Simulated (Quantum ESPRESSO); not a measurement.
# RhTe₂: 7 runs along one coordinate

System: RhTe₂ (P-3m1, 3 atoms in the cell).
Method: Kohn-Sham DFT of a periodic cell, PBE, SSSP 1.3 efficiency PBE, no spin polarisation (Quantum ESPRESSO 7.5).

The 7 runs differ only in the geometry, by an even scaling of the cell at fixed fractional positions. The structure derives from an entry of the Crystallography Open Database.

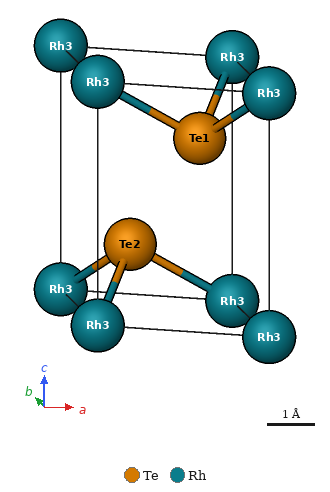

Figure 1. The structure of run 4 (ball-and-stick view of the cell of the calculation, seen slightly off an axis; atoms are numbered from 1 in the order of the input).

### Input of run 4
```
&CONTROL
  calculation = 'scf'
  prefix = 'pwscf'
  outdir = './tmp'
  pseudo_dir = './pseudo'
  tprnfor = .true.
  tstress = .true.
  disk_io = 'low'
/
&SYSTEM
  ibrav = 0
  nat = 3
  ntyp = 2
  ecutwfc = 60
  ecutrho = 440
  nbnd = 22
  occupations = 'smearing'
  smearing = 'fd'
  degauss = 0.00367493
/
&ELECTRONS
  conv_thr = 6d-10
  electron_maxstep = 120
  mixing_beta = 0.5
/
ATOMIC_SPECIES
Te   127.6000 Te_pbe_v1.uspp.F.UPF
Rh   102.9055 Rh_ONCV_PBE-1.0.oncvpsp.upf
CELL_PARAMETERS angstrom
   3.9200000000    0.0000000000    0.0000000000
  -1.9600000000    3.3948195828    0.0000000000
   0.0000000000    0.0000000000    5.4100000000
ATOMIC_POSITIONS crystal
Te     0.6666666667    0.3333333333    0.7500000000
Te     0.3333333333    0.6666666667    0.2500000000
Rh     0.0000000000    0.0000000000    0.0000000000
K_POINTS automatic
8 8 5 0 0 0
```

### File pp_density.in of run 4
```
&INPUTPP
  prefix = 'pwscf'
  outdir = './tmp'
  filplot = 'density.dat'
  plot_num = 0
/
&PLOT
  nfile = 1
  filepp(1) = 'density.dat'
  iflag = 3
  output_format = 6
  fileout = 'density.cube'
/
```

### File pp_potential.in of run 4
```
&INPUTPP
  prefix = 'pwscf'
  outdir = './tmp'
  filplot = 'potential.dat'
  plot_num = 11
/
&PLOT
  nfile = 1
  filepp(1) = 'potential.dat'
  iflag = 3
  output_format = 6
  fileout = 'potential.cube'
/
```

Command:
```bash
OMP_NUM_THREADS=1 pw.x -in pw.in > pw.out
OMP_NUM_THREADS=1 pp.x -in pp_density.in > pp_density.out
OMP_NUM_THREADS=1 pp.x -in pp_potential.in > pp_potential.out
```

Run 2 has the same physical settings and fractional positions; its lattice vectors (Å) are:
```
   3.867021    0.000000    0.000000
  -1.933510    3.348938    0.000000
   0.000000    0.000000    5.336883
```

### Results, with one run withheld

```csv
run,volume per atom (Å³),"free energy per atom, from the lowest run given (meV)",pressure (GPa)
1,22.558,94.92,13.02
2,23.038,?,?
3,23.518,34.24,7.16
4,23.998,16.11,4.71
5,24.478,4.95,2.52
6,24.958,0.00,0.57
7,25.438,0.56,−1.17
```

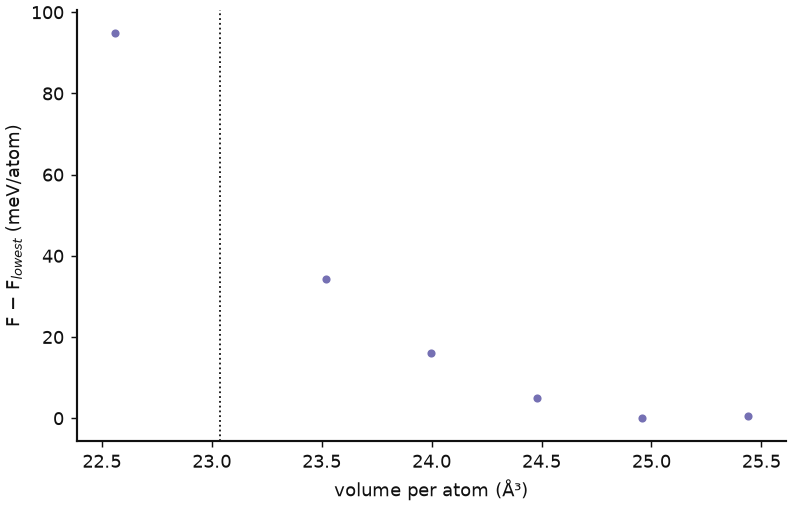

Figure 2. Free energy per atom of the runs given; the dotted line marks run 2.

Estimate the energy of run 2 from the others.

A cubic polynomial in V^(−2/3) (the Birch–Murnaghan form), fitted to the 6 runs given, misses them by at most 0.01 meV per atom. With x = V^(−2/3) − 0.11977 Å⁻², it reads F = 12.5 + 7986 x + 1.2529e+06 x² + 5.4133e+06 x³ (meV per atom). At run 2 it gives 60.18 meV per atom, and the run itself gives 60.20. The slope of the fit gives a pressure −dF/dV of 10.07 GPa there, and the run prints 9.92 GPa. The two needn't agree exactly: the fit is approximate, and the printed stress carries an error of its own. The fit has its minimum at 25.144 Å³ per atom, where V d²F/dV² gives 92.3 GPa. Cell shape and fractional positions are held, so this is the stiffness under even scaling; the relaxed bulk modulus wasn't computed and can be far lower in a crystal of layers, chains or molecules like this one.

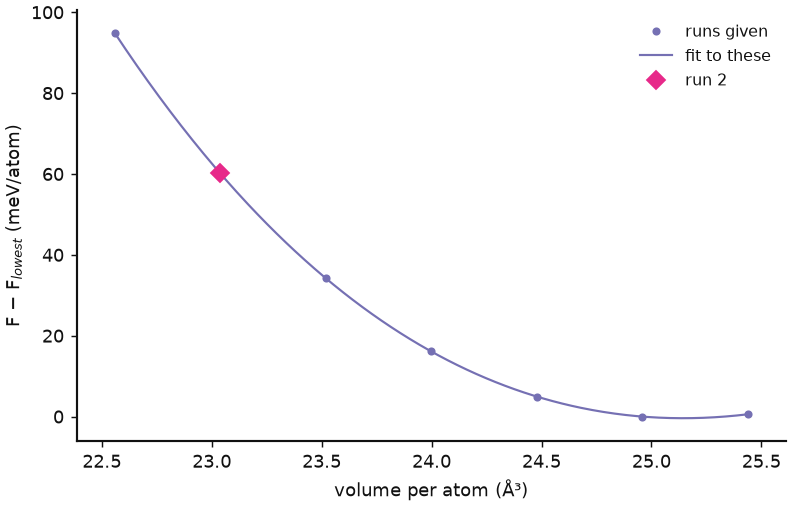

Figure 3. The fit and the withheld run.

### Some lines of the output (run 2)
```
[...]
     total energy              =    -269.49393454 Ry
     total energy              =    -269.98164514 Ry
     total energy              =    -269.98818153 Ry
     total energy              =    -269.98803255 Ry
     total energy              =    -269.98816878 Ry
     total energy              =    -269.98817685 Ry
     total energy              =    -269.98817775 Ry
     total energy              =    -269.98817791 Ry
     total energy              =    -269.98817792 Ry
     the Fermi energy is    11.0833 ev
!    total energy              =    -269.98817792 Ry
     The total energy is F=E-TS. E is the sum of the following terms:
     Computing stress (Cartesian axis) and pressure
          total   stress  (Ry/bohr**3)                   (kbar)     P=       99.25
```

Cost: 7 timed runs behind this (PBE single point; inputs of 3 atoms) took 59 to 75 s of wall time each (median 69 s), on one thread of Arm Neoverse V1. The hosts were shared with other jobs.
